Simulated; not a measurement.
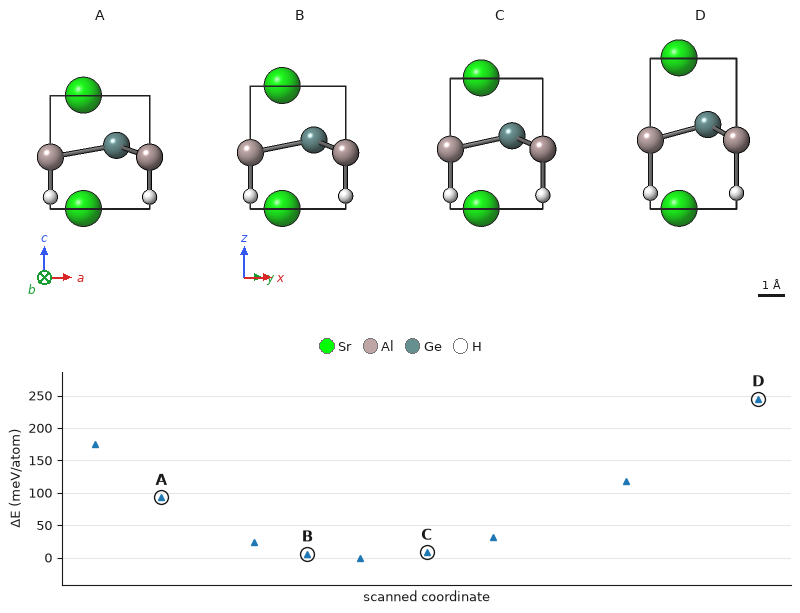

Frames of a one-coordinate scan of a crystal of SrAlGeH (P3m1). x, y and z are the Cartesian axes of the input. The picture is a ball-and-stick view of the cell of the calculation, seen along the b axis.

Theory: DFT PBE, scalar-relativistic, plane waves, PAW. Settings: plane-wave cutoff 420 eV; k-point mesh 9 × 9 × 6; occupations gaussian; smearing width 0.05 eV; no spin polarisation. Energies (free energies at the smearing named) are counted from the cell as listed in its source, which wasn't relaxed.

Which coordinate changes from frame to frame?

Answer. The ratio of the cell's length along z to its lengths across, counted as 1 for the reference, is changed at fixed volume (a c/a path), with the atoms kept at their fractional coordinates. In the frames the relative ratio is 0.85 (A), 0.96 (B), 1.05 (C), 1.30 (D). Of the computed points the lowest is at the relative ratio 1.00, 0.0 meV/atom. The end points stand at 175.1 meV/atom (0.80) and 245.2 meV/atom (1.30). The distortion keeps the space group P3m1. At the relative ratio 1.30 the cell of the drawing goes a 4.266 → 3.909 Å, b 4.266 → 3.909 Å, c 4.967 → 5.917 Å. The band gap on the mesh, 0.69 eV in the reference, closes at 1.30.

Timing: 9 of the runs behind this (PBE single point; inputs of 4 atoms) took 9.3 to 12 s of wall time each (median 10 s), on one thread (processor not recorded). The program was a development build.
